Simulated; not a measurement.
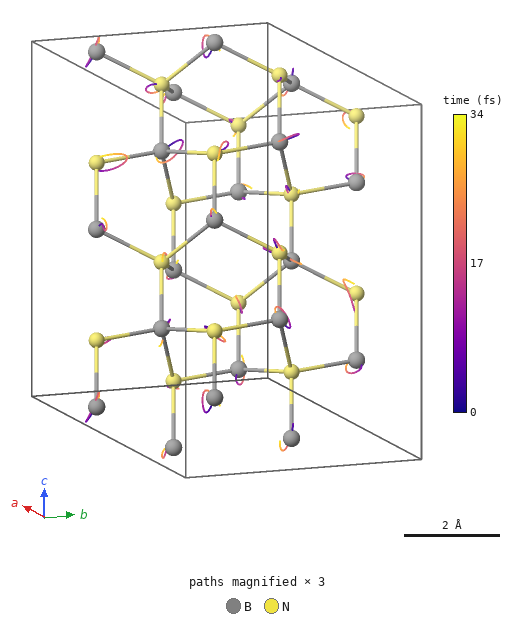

Molecular dynamics of a 32-atom cell of BN (built on the measured structure type), of which 34 fs are on record. Lines trace each atom's path, coloured by time; spheres stand at the starting positions. The excursions are magnified 3 times. Seen from a free direction in the simulation cell.

The calculation used DFT, PBEsol, plane waves, PAW. Settings: plane-wave cutoff 420 eV; k-point mesh 6 × 6 × 2; Fermi-Dirac smearing 0.146 eV; constant energy (NVE); velocities drawn for 1700 K; time step 2 fs.

What do the traces tell about the motion?

In the second half of the run the atoms are, in the root-mean-square, this far from where they began (common drift taken out): N 0.10 Å, B 0.09 Å. The run lasts only 34 fs, too short to tell vibration from diffusion. Over the second half the temperature averages 874 K (spread ±173 K). The first frame carries almost no forces, so kinetic energy first flows into potential energy: the temperature drops from 1700 to 297 K within 8 fs, and without a thermostat its mean stays below the start. The potential energy still changes at the end, so equilibrium isn't shown. The potential energy in the second half lies on average 107 meV per atom above the first frame. The total energy stays between 0 and 5.7 meV per atom of its start. A straight-line fit has a slope that amounts to +0.33 meV per atom over 34 fs (0.3 % of the mean kinetic energy), its mean offset in the second half is 2.8 %, and the ripple about the line is 3.2 % of the kinetic energy's fluctuation. That is tolerable for a short run, though not tight (an offset or drift over 2 % of the kinetic energy, or a ripple over 7 %). The run was cut off by its time limit after 17 steps.

Cost: 7.7 min on 4 threads of Arm Neoverse N1 (shared host), peak memory 1.3 GiB.
